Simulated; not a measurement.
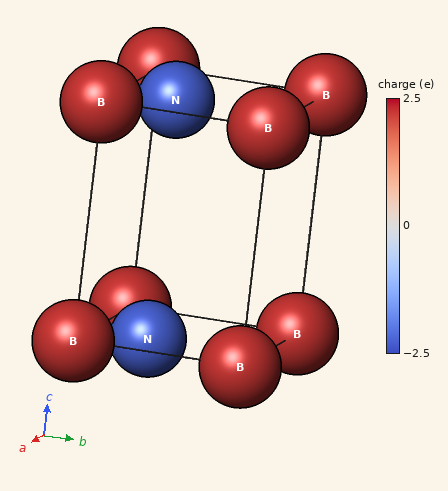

Drawn in the spheres-only manner and seen slightly off an axis. Thin lines show the simulation cell, with boundary atoms drawn in all their periodic places. The atoms of this BN cell are coloured by their Bader charge.

Results below were computed with an electronic-structure code, DFT PBEsol+D3(BJ), scalar-relativistic, plane waves, PAW; the settings were E_cut = 420 eV, the zone sampled with 12×12×12 points, Gaussian smearing of 0.02 eV, no spin polarisation.

**Summarise the charge transfer.**

Most positive: B; most negative: N. Charges: about B +2.2 e; N -2.2 e.

It goes back to a structure listed in the Materials Project. Earlier steps of the study may have refined or changed the cell and positions. It went into a calculation with the program.

Run time: the PBEsol+D3(BJ) single point behind this (2 atoms in its input) took 76 s on one thread of Arm Neoverse V1, with a peak memory of 0.54 GiB. The host was shared, and the program was a development build.
